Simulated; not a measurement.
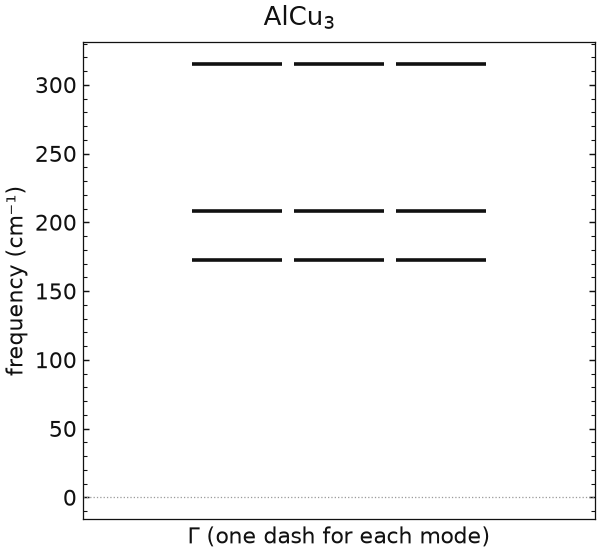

The plot gives the computed zone-centre optical phonon frequencies (the three acoustic modes are left out) for AlCu₃, space group Fm-3m (No. 225).

Structure:
```
CELL_PARAMETERS angstrom
0.00000 2.83363 2.83363
2.83363 0.00000 2.83363
2.83363 2.83363 0.00000
ATOMIC_POSITIONS crystal
Al 0.00000 0.00000 0.00000
Cu 0.50000 0.50000 0.50000
Cu 0.25000 0.25000 0.25000
Cu 0.75000 0.75000 0.75000
```

Computed with an electronic-structure code: harmonic phonon frequencies at the zone centre with atoms at rest in the given cell, without the long-range term of polar modes, the three translations left out, imaginary frequencies are negative; plane waves with PAW datasets, Γ-centred k mesh. Level: LDA, no spin polarisation.

wave cutoff 420 eV; k mesh 14×14×14; occupations Fermi–Dirac; smearing width 0.15 eV; pressure 3 GPa; phonon method linear response.

Q: Are there unstable modes?

A: No frequency is imaginary, so the structure is stable to these displacements (zone-boundary modes weren't tested here).

Q: Where does the highest mode lie?

A: The highest mode lies at 315.2 cm⁻¹.

Q: List the optical modes with their degeneracies.

A: 172.7 (×3), 208.3 (×3), 315.2 (×3) cm⁻¹.

Keep in mind: metal sensitive to the k mesh.

Time and hardware: the LDA phonon run behind this took 2.4 min of wall time on one thread of Intel Xeon Platinum 8488C (Sapphire Rapids), with a peak memory of 1.5 GiB. The command was `dft run input.yaml --threads 1 --pin off --max-ram 3072MiB --backend cpu --events-out ev --progress --plain --runs-dir out`. The host was shared, so the time is rough. The program was a development build.
